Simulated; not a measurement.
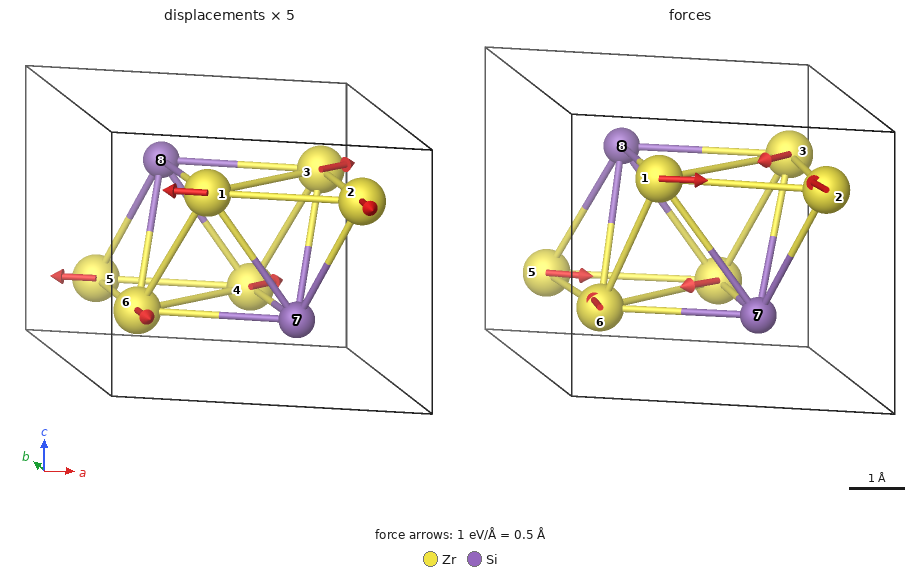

Left: crystalline Zr3Si (set up in P6_3/mmc) in its unrelaxed database cell, with red arrows for the displacements applied to it (without the part that the change of the cell carries along). Right: the displaced structure with the computed forces. Besides, the cell is strained by +6.8 % along c and +0.8 % across it (volume +8.6 %). Style: ball-and-stick. Shown: the cell of the calculation, slightly off an axis.

Method: DFT r2SCAN, scalar-relativistic, plane waves, PAW. (plane-wave cutoff 500 eV; k-point mesh 6 × 6 × 8; occupations gaussian; smearing width 0.1 eV; no spin polarisation)

### Where do the forces point?

The Zr atoms are displaced by 0.17 Å relative to the cell: Zr4 0.17 Å along [1 1 0]. No relaxation follows. It costs 188 meV per atom. The pressure goes from −1.2 to −6.5 GPa. The principal stresses (compression positive) are −7.7 GPa along c and −6.0 GPa across it. The largest forces, 1.8 eV/Å, act on 6 atoms; on Zr1 it points along +a. The forces point straight back along the displacements (cosine −0.99). Both are metals. Near-neighbour distances before and after: Zr–Zr 2.947 → 3.233 Å, Si–Zr 3.012 → 3.246 Å, Zr–Zr 3.170 → 2.942 Å, Zr–Zr 3.087 → 3.069 to 3.238 Å. The space group (tolerance 0.01 Å) goes from P6_3/mmc (No. 194) to P-62c (No. 190).

Timing: of two timed runs behind this (r2SCAN single point; inputs of 8 atoms), the shorter took 49 s of wall time and the longer 69 s, on one thread of Intel Xeon at 2.7 GHz. Launch command: `dft run input.yaml --threads 1 --pin off --max-ram 2560MiB --backend cpu --events-out ev --progress --plain --runs-dir out`. The hosts were shared with other jobs. The program was a development build.
